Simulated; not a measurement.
Zn

```
Zn
1.0
     4.59604    0.00000    0.00000
     0.00000    2.65141    0.00000
    -1.61266    0.00000    7.39648
Zn
6
Direct
  0.27802 0.50000 0.33450
  0.77802 0.00000 0.33450
  0.22198 0.00000 0.66550
  0.72198 0.50000 0.66550
  0.00000 0.00000 0.00000
  0.50000 0.50000 0.00000
```

Space group C2/m; a cell that goes back to a database of computed crystals (as listed there, or changed since), not necessarily the ambient phase; computed pressure about −4 GPa in this cell.

The calculation used Kohn-Sham DFT of a periodic cell, PBEsol, built-in PAW.

Q: What will maps of the valence pseudo-density and electron localisation function show?

A: Zn–Zn (2.65 Å): the density is about 0.25 e/Å³ at the midpoint; the ELF is about 0.35 at the midpoint.

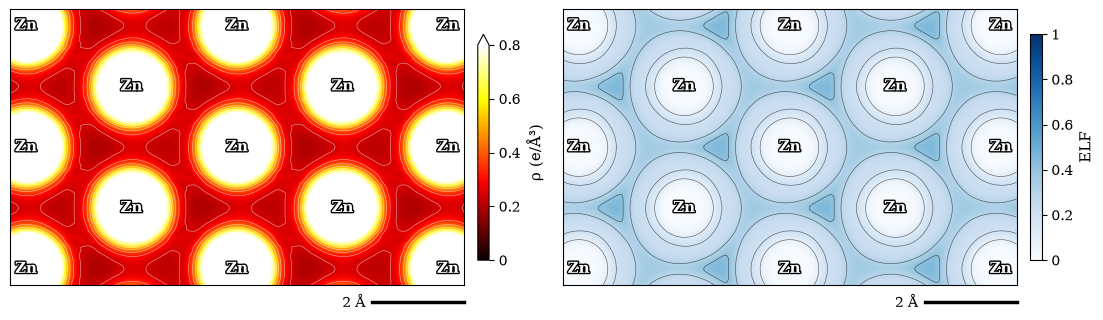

Computed valence pseudo-density and electron localisation function on the (001) plane of the conventional cell, in this order. 

In a PAW calculation such maps are meaningful between the atoms, not at the nuclei.

Time and hardware: a run of the PBEsol single point behind this (3 atoms in its input) took 7 s (wall time) on one thread of Intel Xeon at 2.3 GHz, with a peak memory of 0.44 GiB. The host was shared, and the program was a development build.
